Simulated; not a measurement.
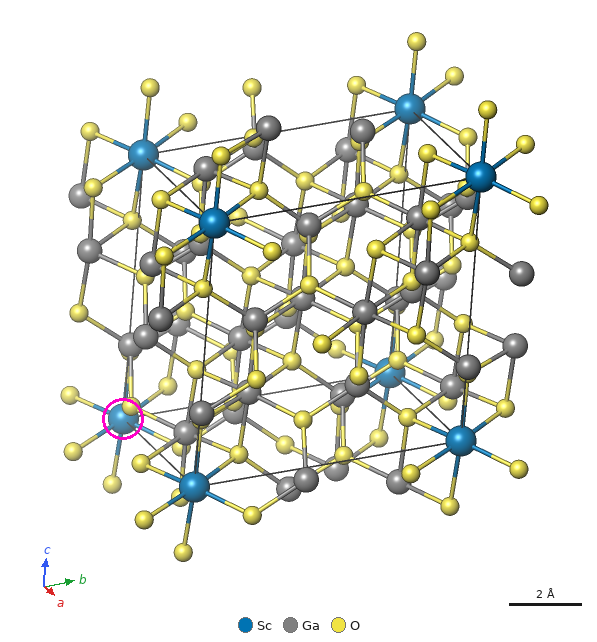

Shown here is a ball-and-stick view of the crystal, taken slightly off an axis. The lines enclose the simulation cell; boundary atoms appear with their images. The bonded neighbours beyond the faces are included.

Lattice: a = 7.541 Å, b = 7.654 Å, c = 8.421 Å, α = 72.48°, β = 75.38°, γ = 67.31°.

The composition is ScGa15O24.

**Is the bonded network molecular, chain-like, layered or three-dimensional?**

The bonds build a three-dimensional framework.

**What element is marked by the ring, and how is it coordinated?**

It is the only scandium atom in the cell, bonded to six O in a distorted octahedral arrangement at about 2.0 to 2.2 Å.

It derives from a structure listed in the Materials Project, repeated into a supercell with a point defect put in. The atoms were relaxed in a fixed cell with the program, DFT PBEsol, scalar-relativistic, plane waves, PAW.

Run time: the PBEsol relaxation behind this (40 atoms in its input) needed 1.7 min of wall time on 8 threads of Arm Neoverse N1, with a peak memory of 2 GiB. The host was shared, and the program was a development build.
